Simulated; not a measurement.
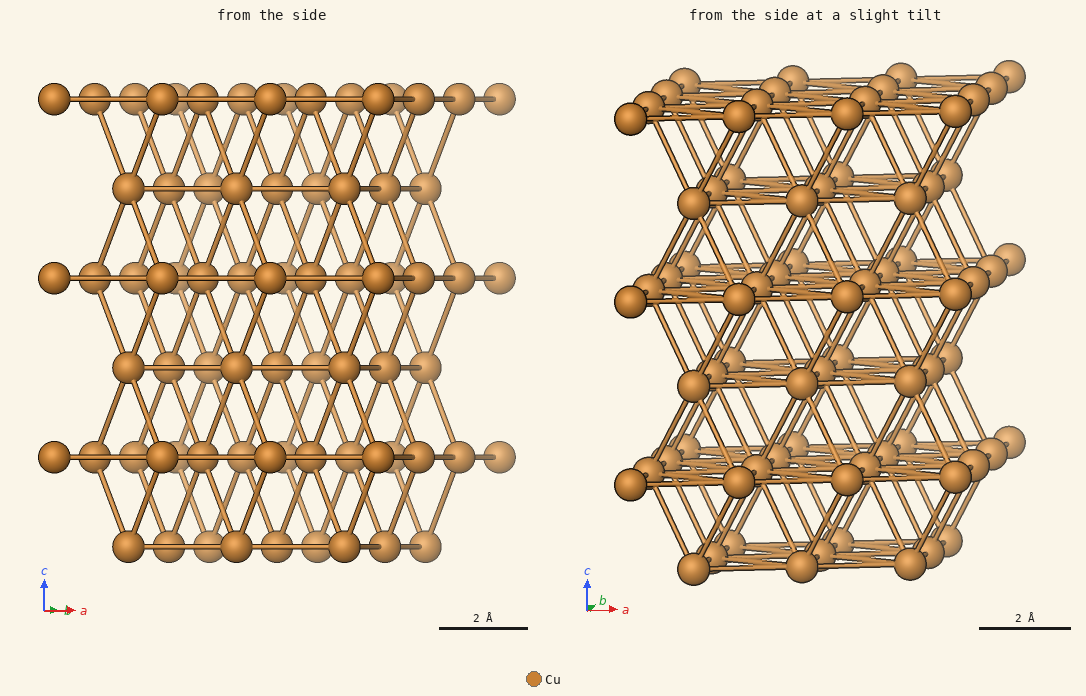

A ball-and-stick picture of a periodic slab, seen from the side and from the side at a slight tilt. The surface normal points up in side views; the vacuum is left out. 3×3 cells are drawn in the plane, with atoms at the edges repeated.

The cell holds 6 Cu.

**How thick is it?**

About 10 Å from the lowest to the highest atom.

**Give the sequence of planes from the top.**

Six planes: Cu / Cu / Cu / Cu / Cu / Cu.

The cell started as a structure listed in the Materials Project. The crystal was then opened or pressed together across a cut. It was run through an electronic-structure code as a DFT input.

Timing: the r2SCAN single point behind this (6 atoms in its input) took 2.7 min on 2 threads of Intel Xeon Platinum 8259CL (Skylake/Cascade Lake), with a peak memory of 2 GiB. The host was shared, and the program was a development build.
